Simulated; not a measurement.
Band-structure calculation, with input and output: HfO$_{2}$ (part 2 of 2)

Continued. System: HfO$_{2}$ (6 atoms in the cell). Method: DFT, r2SCAN, plane waves, PAW, no spin polarisation; cutoff 500 eV, 6×6×8 k-mesh, fixed occupations. The structure derives from a Materials Project entry. The geometry comes from this level: r2SCAN (a point of a series of strains).

## File bands.tsv, continued
```
3.937093	-61.924288	-61.924288	-30.410143	-30.410143	-30.007241	-30.007241	-29.984320	-29.984320	-17.514571	-17.514571	-17.118717	-17.118717	-10.269143	-10.269143	-10.262924	-10.262924	-10.260735	-10.260735	-10.255463	-10.255463	-10.253243	-10.253243	-10.219043	-10.219043	-10.209805	-10.209805	-4.083209	-4.083209	-3.983860	-3.983860	-3.115281	-3.115281	-2.033541	-2.033541	-1.065939	-1.065939	-0.487368	-0.487368	5.671151	5.671151	6.404968	6.404968	6.978918
5.280197	-61.949993	-61.939844	-30.250217	-30.250198	-29.938246	-29.938224	-29.816702	-29.755997	-18.601995	-17.859005	-16.761337	-16.761255	-10.315686	-10.315680	-10.305930	-10.268438	-10.263829	-10.263829	-10.258167	-10.258166	-10.235942	-10.229256	-10.211926	-10.206958	-10.134161	-10.134144	-5.488747	-5.045343	-4.308828	-3.568327	-3.568291	-1.837144	-1.837005	-1.620759	-0.674430	-0.410228	-0.409985	-0.000044	4.529870	4.675115	5.770800	6.148004	6.148148
```

## File rho_z.tsv
```
# z_ang	rho[e/angstrom^3]
# format = dft-planar-average/11
# lattice	4.838298392	0.000000000	0.000000000
# lattice	0.000000000	4.838298392	0.000000000
# lattice	0.000000000	0.000000000	3.219993082
# sites	6
# site	72	0.000000000	0.000000000	0.000000000
# site	72	2.419149196	2.419149196	1.609996541
# site	8	0.943247306	3.895051086	1.609996541
# site	8	1.475901890	1.475901890	0.000000000
# site	8	3.362396502	3.362396502	0.000000000
# site	8	3.895051086	0.943247306	1.609996541
0.000000	1.751363e0
0.134166	1.634974e0
0.268333	1.331929e0
0.402499	9.572333e-1
0.536666	6.339096e-1
0.670832	4.325788e-1
0.804998	3.665300e-1
0.939165	4.325788e-1
1.073331	6.339096e-1
1.207497	9.572333e-1
1.341664	1.331929e0
1.475830	1.634974e0
1.609997	1.751363e0
1.744163	1.634974e0
1.878329	1.331929e0
2.012496	9.572333e-1
2.146662	6.339096e-1
2.280828	4.325788e-1
2.414995	3.665300e-1
2.549161	4.325788e-1
2.683328	6.339096e-1
2.817494	9.572333e-1
2.951660	1.331929e0
3.085827	1.634974e0
```

## File v_z.tsv
```
# z_ang	v_es[eV]	v_tot[eV]
# format = dft-planar-average/11
# xc	r2scan
# density_cutoff_ev	2000
# datasets	Hf=:simpson_from_first_knot:soft:shift=0	O=:simpson_from_first_knot:soft:shift=0
# lattice	4.838298392	0.000000000	0.000000000
# lattice	0.000000000	4.838298392	0.000000000
# lattice	0.000000000	0.000000000	3.219993082
# sites	6
# site	72	0.000000000	0.000000000	0.000000000
# site	72	2.419149196	2.419149196	1.609996541
# site	8	0.943247306	3.895051086	1.609996541
# site	8	1.475901890	1.475901890	0.000000000
# site	8	3.362396502	3.362396502	0.000000000
# site	8	3.895051086	0.943247306	1.609996541
0.000000	5.666598e0	-7.394082e0
0.134166	5.999071e0	-6.942854e0
0.268333	6.946220e0	-5.525028e0
0.402499	8.304403e0	-3.393465e0
0.536666	9.923607e0	-1.000485e0
0.670832	1.132045e1	9.855511e-1
0.804998	1.179570e1	1.697689e0
0.939165	1.132045e1	9.855511e-1
1.073331	9.923607e0	-1.000485e0
1.207497	8.304403e0	-3.393465e0
1.341664	6.946220e0	-5.525028e0
1.475830	5.999071e0	-6.942854e0
1.609997	5.666598e0	-7.394082e0
1.744163	5.999071e0	-6.942854e0
1.878329	6.946220e0	-5.525028e0
2.012496	8.304403e0	-3.393465e0
2.146662	9.923607e0	-1.000485e0
2.280828	1.132045e1	9.855511e-1
2.414995	1.179570e1	1.697689e0
2.549161	1.132045e1	9.855511e-1
2.683328	9.923607e0	-1.000485e0
2.817494	8.304403e0	-3.393465e0
2.951660	6.946220e0	-5.525028e0
3.085827	5.999071e0	-6.942854e0
```

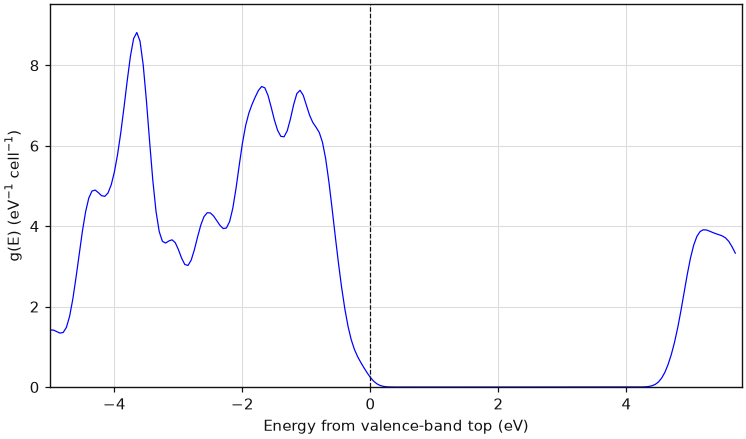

*Density of states (the curve is built from the levels of the k mesh with Gaussians 0.3 eV wide, which also blur the band edges), with energies from the valence-band top.*

There is a gap of 4.53 eV on the k-point mesh. Small ripples come from the finite k-point mesh.

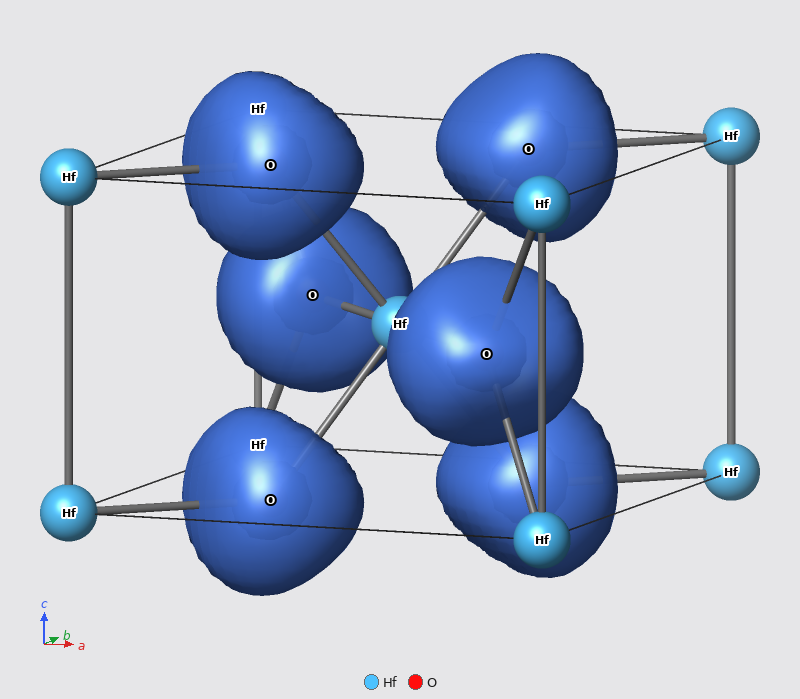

*Isosurface of the ELF at 0.7 (blue), seen slightly off an axis. Core shells and regions of very low density are left out. Sticks mark near contacts. The outline is the cell set on symmetry axes.*

Along the contacts the grid gives the following. Hf–O (2.09 Å): the ELF peaks at about 0.85 in the valence shell of O, 0.6 Å from its nucleus, and drops to about 0.15 between the two atoms. Hf–Hf (3.22 Å): the ELF is about 0.10 at the midpoint. The fields are those of the smooth PAW valence density.

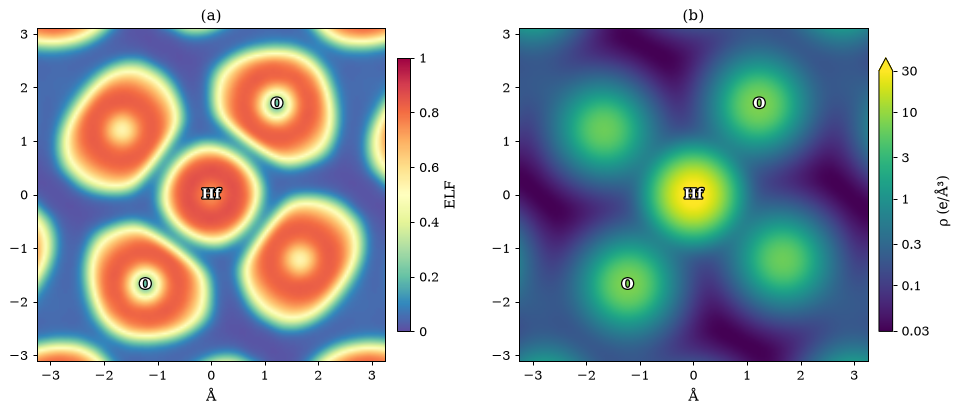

*(a) electron localisation function; (b) valence charge density (pseudo) on the (111) plane of the conventional cell.*

Hf–O (2.09 Å): ρ is about 0.74 e/Å³ halfway; the ELF peaks at about 0.85 in the valence shell of O, 0.6 Å from its nucleus, and drops to about 0.15 between the two atoms. Away from the nuclei the density in this plane falls to 0.03 e/Å³ at its lowest. The strong features right at Hf lie inside the PAW spheres (semicore, d or f shells) and say nothing about bonding.

The run was set up as follows.

## Input
```yaml
crystal:
  lattice:
    - [4.8382983915, 0.0, 0.0]
    - [0.0, 4.8382983915, 0.0]
    - [0.0, 0.0, 3.2199930815]
  atoms:
    - { symbol: Hf, position: [0.0, 0.0, 0.0] }
    - { symbol: Hf, position: [0.5, 0.5, 0.5] }
    - { symbol: O, position: [0.1949543475, 0.8050456525, 0.5] }
    - { symbol: O, position: [0.3050456525, 0.3050456525, 0.0] }
    - { symbol: O, position: [0.6949543475, 0.6949543475, 0.0] }
    - { symbol: O, position: [0.8050456525, 0.1949543475, 0.5] }
kpoints:
  mp_grid: { grid: [6, 6, 8] }
  band_path:
    path:
      - [0.0, 0.0, 0.0]
      - [0.0, 0.5, 0.0]
      - [0.5, 0.5, 0.0]
      - [0.0, 0.0, 0.5]
      - [0.0, 0.5, 0.5]
      - [0.5, 0.5, 0.5]
      - [-0.002604, -0.002604, 0.0]
    npoints: 1
hamiltonian:
  xc: r2scan
scf:
  occupations: { method: fixed }
  n_extra_bands: 5
output:
  forces: true
  stress: true
  eigenvalues: true
  write_density: true
  write_potential: true
  elf: true
  volumetric_format: npy
```

Launch command:
```bash
dft run input.yaml --threads 4 --pin off --max-ram 4608MiB --backend cpu --events-out ev --progress --plain --runs-dir out
```

## Summary

```json
{"quantity": "outcome", "value": "converged"}
{"quantity": "space group (tolerance 0.01 Å)", "value": "P4₂/mnm (136)"}
{"quantity": "electrons treated", "value": "76"}
{"quantity": "free energy", "value": "−33752.6216 eV"}
{"quantity": "Fermi energy", "value": "12.015 eV"}
{"quantity": "gap on the k-point mesh", "value": "4.53 eV"}
{"quantity": "pressure", "value": "0.01 GPa"}
{"quantity": "largest force (length of the vector)", "value": "0.005 eV/Å"}
{"quantity": "hardware", "value": "4 threads of AMD EPYC (Zen 5), 32 GiB of memory available, shared host"}
{"quantity": "wall time", "value": "2.3 s (CPU time 8.2 s)"}
{"quantity": "peak memory", "value": "0.65 GiB"}
```

## Remarks

Spin–orbit coupling is left out, which matters for Hf.
